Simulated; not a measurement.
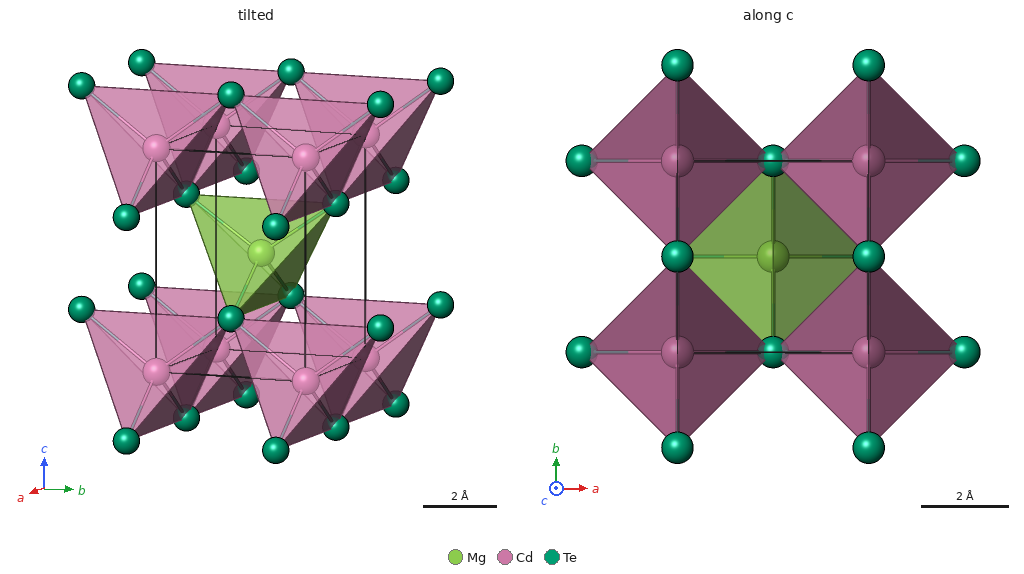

The crystal in a polyhedral representation, seen slightly off an axis and along the c axis. One conventional unit cell is outlined, and atoms on its boundary appear in each equivalent place. A few atoms beyond the faces are included.

MgCdTe₂, space group P-4m2 (No. 115), a = 4.414 Å, b = 4.414 Å, c = 6.206 Å, α = 90.00°, β = 90.00°, γ = 90.00°. Source of the structure: a structure listed in the Materials Project. The cell was then strained or its atoms displaced on purpose. A calculation with the program used it as input.

This one geometry was computed with an electronic-structure code (DFT, plane waves, PAW) at three levels of theory: PBE, HSE06 and r2SCAN. It was relaxed with r2SCAN and then strained.

Q: How does the band gap change with the level of theory?

A: PBE: a gap of 1.92 eV, direct; r2SCAN: a gap of 2.47 eV, direct; HSE06: a gap of 2.81 eV, direct.

Q: Collect the results in a table.

A:
| level | cutoff (eV) | k-mesh of the run's cell | gap (eV) | pressure (GPa) |
| --- | --- | --- | --- | --- |
| PBE | 420 | 6×6×4 | 1.92 | 7.6 |
| HSE06 | 420 | 4×4×4 | 2.81 | 6.8 |
| r2SCAN | 500 | 6×6×4 | 2.47 | 6.8 |

Gaps are taken on the k-mesh or band path of each run.

Wall times with 4 atoms in the input: PBE single point, 4.4 s; r2SCAN single point, 11 s; HSE06 single point, 79 s. They ran on 4 threads of Arm Neoverse V1. Each time covers all that its run computed. The hosts were shared with other jobs. The program was a development build.
